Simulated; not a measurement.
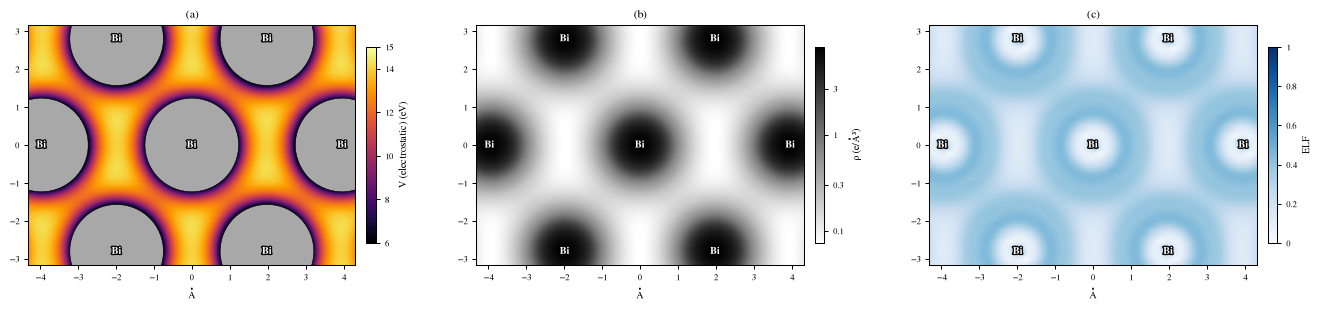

Figure. Bi. (a) electrostatic potential energy of an electron; (b) valence pseudo-density; (c) electron localisation function on the (101̄) plane of the conventional cell. Grey discs cover the atomic cores in the potential map.

Space group Im-3m; a cell that goes back to a database of computed crystals (as listed there, or changed since), not necessarily the ambient phase; computed pressure about −3 GPa in this cell.

All numbers below come from Kohn-Sham DFT of a periodic cell, PBEsol0, built-in PAW.

The calculation's input:

```
crystal:
  lattice:
    - [-1.9814305318, 1.9814305318, 1.9814305318]
    - [1.9814305318, -1.9814305318, 1.9814305318]
    - [1.9814305318, 1.9814305318, -1.9814305318]
  atoms:
    - { symbol: Bi, position: [0.0, 0.0, 0.0] }
hamiltonian:
  xc: { exchange: pbesol, correlation: pbesol, exx: { coeff: 0.25 } }
  pseudopotentials: { kind: paw }
kpoints:
  mp_grid: { grid: [5, 5, 5] }
scf:
  occupations: { method: fermi_dirac, width: 0.05 }
output:
  forces: true
  stress: true
  eigenvalues: true
  write_density: true
  write_potential: true
  elf: true
  volumetric_format: npy
```

Launched as:

```sh
dft run input.yaml --threads 2 --pin off --max-ram 5632MiB --backend cpu --events-out ev --progress --plain --runs-dir out
```

Below, planes, directions and counts refer to the conventional cell (a = 3.96 Å, b = 3.96 Å, c = 3.96 Å, α = 90.00°, β = 90.00°, γ = 90.00°).

What do the fields say about this system?

Answer.
- The section cuts through Bi sites.
- Bi–Bi (3.43 Å): the density is about 0.15 e/Å³ at the midpoint; the ELF is about 0.35 at the midpoint.
- Between the atoms the lowest density in this plane is 0.07 e/Å³.
- The features right at Bi lie inside the PAW spheres, where the map follows smoothed inner orbitals and isn't to be read closely.
- Outside the cores the potential energy rises away from the atoms and is highest about 2.1 Å from the nearest atoms; its zero is arbitrary.

Does the calculation give a band gap?

Answer. It is metallic or semimetallic at this level of theory: no gap opens.

Cost: the PBEsol0 single point behind this took 10 s (wall time) on 2 threads of Intel Xeon at 2.7 GHz, with a peak memory of 0.61 GiB. The host was shared, so the time is rough. The program was a development build.
